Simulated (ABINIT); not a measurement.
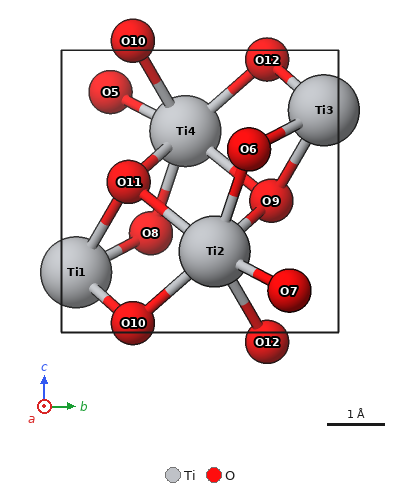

Fig. 1: The structure (ball-and-stick view of the cell of the calculation, along the a axis; atoms are numbered from 1 in the order of the input). Near neighbours in the crystal (not all of them lie inside the picture): Ti has 7 O at 1.88 to 2.20 Å; O has 3 Ti at 1.88 to 2.03 Å; O has 4 Ti at 2.00 to 2.20 Å.

# Band-structure run, with input and output: TiO$_{2}$ (part 1 of 2)

- system: TiO$_{2}$ (P2₁/c, 12 atoms in the cell)
- method: Kohn-Sham DFT of a periodic cell, PBEsol, JTH PAW PBE v2.0 (ABINIT 10.8.3)

The structure derives from a Materials Project entry. The run did not end well.

## Input
```
ndtset 2

pp_dirpath "./"
pseudos "Ti.GGA_PBE-JTH.xml, O.GGA_PBE-JTH.xml"

acell 9.0946845069 9.2065273402 9.5260998341
rprim
     1.0000000000     0.0000000000     0.0000000000
     0.0000000000     1.0000000000     0.0000000000
    -0.1711736391     0.0000000000     0.9852408768
ntypat 2
znucl 22 8
natom 12
typat 1 1 1 1 2 2 2 2 2 2 2 2
xred
     0.2774352600     0.0528083600     0.2131482700
     0.7225647400     0.5528083600     0.2868517300
     0.7225647400     0.9471916400     0.7868517300
     0.2774352600     0.4471916400     0.7131482700
     0.0638382200     0.1769655200     0.8515567400
     0.9361617800     0.6769655200     0.6484432600
     0.9361617800     0.8230344800     0.1484432600
     0.0638382200     0.3230344800     0.3515567400
     0.4453609900     0.7576317400     0.4667718600
     0.5546390100     0.2576317400     0.0332281400
     0.5546390100     0.2423682600     0.5332281400
     0.4453609900     0.7423682600     0.9667718600
chkprim 0
chksymtnons 0
tolsym 1.0e-6

ecut 23.0
pawecutdg 45.0
pawxcdev 0

ixc -116133

occopt 3
tsmear 0.05 eV

nstep 100

iomode 3
prtwf 0
prteig 0
prtebands 0
enunit 1
prtden1 1

kptopt1 1
ngkpt1 3 3 3
nshiftk1 1
shiftk1 0.0 0.0 0.0
nband1 58
tolvrs1 1.0e-9

iscf2 -2
getden2 1
nband2 64
nbdbuf2 4
tolwfr2 1.0e-11
kptopt2 -8
ndivsm2 8
prteig2 1
prtvol2 -3
kptbounds2
     0.0000000000     0.0000000000     0.0000000000
     0.0000000000     0.0000000000     0.5000000000
    -0.4309152065     0.0000000000     0.5772602652
    -0.5000000000     0.0000000000     0.5000000000
    -0.5000000000     0.5000000000     0.5000000000
    -0.5690847935     0.5000000000     0.4227397348
    -0.5000000000     0.5000000000     0.0000000000
    -0.5000000000     0.0000000000     0.0000000000
    -0.5690847935     0.0000000000     0.4227397348
```

Hardware: 1 thread of Intel Xeon @ 2.50GHz (Skylake/Cascade Lake), 189 GiB of memory available, shared host.

Launch command:
```bash
abinit run.abi > log 2>&1
```

## What the program printed
```
.Version 10.8.3 of ABINIT
 DATASET    1 : space group P2_1/c (# 14); Bravais mP (primitive monocl.)
================================================================================
 Values of the parameters that define the memory need for DATASET  1.
     intxc =       0    ionmov =       0      iscf =      17    lmnmax =      18
     lnmax =       6     mgfft =      45  mpssoang =       3    mqgrid =    3001
     natom =      12  nloc_mem =       2    nspden =       1   nspinor =       1
    nsppol =       1      nsym =       4    n1xccc =       1    ntypat =       2
    occopt =       3   xclevel =       2
       mpw =        4149          nfft =       72000          nkpt =          10
 PAW method is used; the additional fine FFT grid is defined by:
   mgfftf=        60    nfftf =    216000
================================================================================
================================================================================

 DATASET    2 : space group P2_1/c (# 14); Bravais mP (primitive monocl.)
================================================================================
 Values of the parameters that define the memory need for DATASET  2.
     intxc =       0    ionmov =       0      iscf =      -2    lmnmax =      18
     lnmax =       6     mgfft =      45  mpssoang =       3    mqgrid =    3001
     natom =      12  nloc_mem =       2    nspden =       1   nspinor =       1
    nsppol =       1      nsym =       4    n1xccc =       1    ntypat =       2
    occopt =       3   xclevel =       2
       mpw =        4156          nfft =       72000          nkpt =         213
 PAW method is used; the additional fine FFT grid is defined by:
   mgfftf=        60    nfftf =    216000
================================================================================
================================================================================

--------------------------------------------------------------------------------
------------- Echo of variables that govern the present computation ------------
--------------------------------------------------------------------------------
 -outvars: echo values of preprocessed input variables --------
            acell      9.0946845069E+00  9.2065273402E+00  9.5260998341E+00 Bohr
              amu      4.78800000E+01  1.59994000E+01
          chkprim           0
      chksymtnons           0
             ecut      2.30000000E+01 Hartree
           enunit           1
           getden1          0
           getden2          1
             iscf1         17
             iscf2         -2
              ixc     -116133
           jdtset        1    2
           kptopt1          1
           kptopt2         -8
         kptrlatt        3    0    0      0    3    0      0    0    3
          kptrlen1     2.72840535E+01
          kptrlen2     3.00000000E+01
            natom          12
            nband1         58
            nband2         64
           nbdbuf1          0
           nbdbuf2          4
           ndtset           2
           ndivsm1          0
           ndivsm2          8
            ngfft          40      40      45
          ngfftdg          60      60      60
             nkpt1         10
             nkpt2        213
            nstep         100
             nsym           4
           ntypat           2
           occopt           3
        pawecutdg      4.50000000E+01 Hartree
         pawxcdev           0
        prtebands           0
           prteig1          0
           prteig2          1
           prtvol1          0
           prtvol2         -3
            prtwf           0
            rprim      1.0000000000E+00  0.0000000000E+00  0.0000000000E+00
                       0.0000000000E+00  1.0000000000E+00  0.0000000000E+00
                      -1.7117363910E-01  0.0000000000E+00  9.8524087680E-01
           shiftk1     0.00000000E+00  0.00000000E+00  0.00000000E+00
           shiftk2     5.00000000E-01  5.00000000E-01  5.00000000E-01
          spgroup          14
           tolsym      1.00000000E-06
           tolvrs1     1.00000000E-09
           tolvrs2     0.00000000E+00
           tolwfr1     0.00000000E+00
           tolwfr2     1.00000000E-11
           tsmear      1.83746611E-03 Hartree
            typat      1  1  1  1  2  2  2  2  2  2  2  2
           useylm           1
           xangst      1.1512900738E+00  2.5727622827E-01  1.0586209769E+00
                       3.2299669803E+00  2.6932184566E+00  1.4246761592E+00
                       2.7985242562E+00  4.6146082284E+00  3.9079732953E+00
                       7.1984734969E-01  2.1786660001E+00  3.5419181130E+00
                      -4.2756173199E-01  8.6215556626E-01  4.2293368274E+00
                       3.9459333379E+00  3.2980977946E+00  3.2205545810E+00
                       4.3773760620E+00  4.0097288904E+00  7.3725744487E-01
                       3.8809920861E-03  1.5737866621E+00  1.7460396913E+00
                       1.7406180922E+00  3.6910942980E+00  2.3182664463E+00
                       2.6406389619E+00  1.2551520697E+00  1.6503068980E-01
                       2.2091962378E+00  1.1807901587E+00  2.6483278259E+00
                       1.3091753681E+00  3.6167323870E+00  4.8015635824E+00
            xcart      2.1756229309E+00  4.8618161013E-01  2.0005037175E+00
                       6.1037529885E+00  5.0894452802E+00  2.6922477590E+00
                       5.2884444010E+00  8.7203457301E+00  7.3849992355E+00
                       1.3603143434E+00  4.1170820600E+00  6.6932551940E+00
                      -8.0797457538E-01  1.6292378982E+00  7.9922882979E+00
                       7.4567333197E+00  6.2325015683E+00  6.0859661316E+00
                       8.2720419072E+00  7.5772894420E+00  1.3932146551E+00
                       7.3340121395E-03  2.9740257719E+00  3.2995368214E+00
                       3.2892914840E+00  6.9751573281E+00  4.3808886704E+00
                       4.9900844354E+00  2.3718936580E+00  3.1186280609E-01
                       4.1747758479E+00  2.2313700121E+00  5.0046142826E+00
                       2.4739828965E+00  6.8346336822E+00  9.0736401469E+00
             xred      2.7743526000E-01  5.2808360000E-02  2.1314827000E-01
                       7.2256474000E-01  5.5280836000E-01  2.8685173000E-01
                       7.2256474000E-01  9.4719164000E-01  7.8685173000E-01
                       2.7743526000E-01  4.4719164000E-01  7.1314827000E-01
                       6.3838220000E-02  1.7696552000E-01  8.5155674000E-01
                       9.3616178000E-01  6.7696552000E-01  6.4844326000E-01
                       9.3616178000E-01  8.2303448000E-01  1.4844326000E-01
                       6.3838220000E-02  3.2303448000E-01  3.5155674000E-01
                       4.4536099000E-01  7.5763174000E-01  4.6677186000E-01
                       5.5463901000E-01  2.5763174000E-01  3.3228140000E-02
                       5.5463901000E-01  2.4236826000E-01  5.3322814000E-01
                       4.4536099000E-01  7.4236826000E-01  9.6677186000E-01
            znucl       22.00000    8.00000

================================================================================

 chkinp: Checking input parameters for consistency, jdtset=   1.

 chkinp: Checking input parameters for consistency, jdtset=   2.

================================================================================
== DATASET  1 ==================================================================

--- !DatasetInfo
iteration_state: {dtset: 1, }
dimensions: {natom: 12, nkpt: 10, mband: 58, nsppol: 1, nspinor: 1, nspden: 1, mpw: 4149, }
cutoff_energies: {ecut:  23.0, pawecutdg:  45.0, }
electrons: {nelect:   9.60000000E+01, charge:   0.00000000E+00, occopt:   3.00000000E+00, tsmear:   1.83746611E-03, }
meta: {optdriver: 0, ionmov: 0, optcell: 0, iscf: 17, paral_kgb: 0, }
...

 Real(R)+Recip(G) space primitive vectors, cartesian coordinates (Bohr,Bohr^-1):
 R(1)=  9.0946845  0.0000000  0.0000000  G(1)=  0.1099543  0.0000000  0.0191032
 R(2)=  0.0000000  9.2065273  0.0000000  G(2)=  0.0000000  0.1086186  0.0000000
 R(3)= -1.6306172  0.0000000  9.3855030  G(3)=  0.0000000  0.0000000  0.1065473
 Unit cell volume ucvol=  7.8585249E+02 bohr^3
 Angles (23,13,12)=  9.00000000E+01  9.98560639E+01  9.00000000E+01 degrees

 Coarse grid specifications (used for wave-functions):

 getcut: wavevector=  0.0000  0.0000  0.0000  ngfft=  40  40  45
         ecut(hartree)=     23.000   => boxcut(ratio)=   2.01250

 Fine grid specifications (used for densities):

 getcut: wavevector=  0.0000  0.0000  0.0000  ngfft=  60  60  60
         ecut(hartree)=     45.000   => boxcut(ratio)=   2.08577

--- Pseudopotential description ------------------------------------------------
- pspini: atom type   1  psp file is ./Ti.GGA_PBE-JTH.xml
 Pseudopotential format is: paw10
 basis_size (lnmax)=  6 (lmn_size= 18), orbitals=   0   0   1   1   2   2
 Spheres core radius: rc_sph= 2.30802695
 Shapefunction is BESSEL type: shapef(r,l)=aa(1,l)*jl(q(1,l)*r)+aa(2,l)*jl(q(2,l)*r)
 Radius for shape functions =  2.01037111
 Compensation charge density is not taken into account in XC energy/potential

- pspini: atom type   2  psp file is ./O.GGA_PBE-JTH.xml
 Pseudopotential format is: paw10
 basis_size (lnmax)=  4 (lmn_size=  8), orbitals=   0   0   1   1
 Spheres core radius: rc_sph= 1.41465230
 Shapefunction is SIN type: shapef(r)=[sin(pi*r/rshp)/(pi*r/rshp)]**2
 Radius for shape functions =  1.20231231
 Compensation charge density is not taken into account in XC energy/potential

   1.33168640E+04                                ecore*ucvol(ha*bohr**3)
--------------------------------------------------------------------------------

================================================================================

--- !BeginCycle
iteration_state: {dtset: 1, }
solver: {iscf: 17, nstep: 100, nline: 4, wfoptalg: 10, }
tolerances: {tolvrs: 1.00E-09, }
...
```
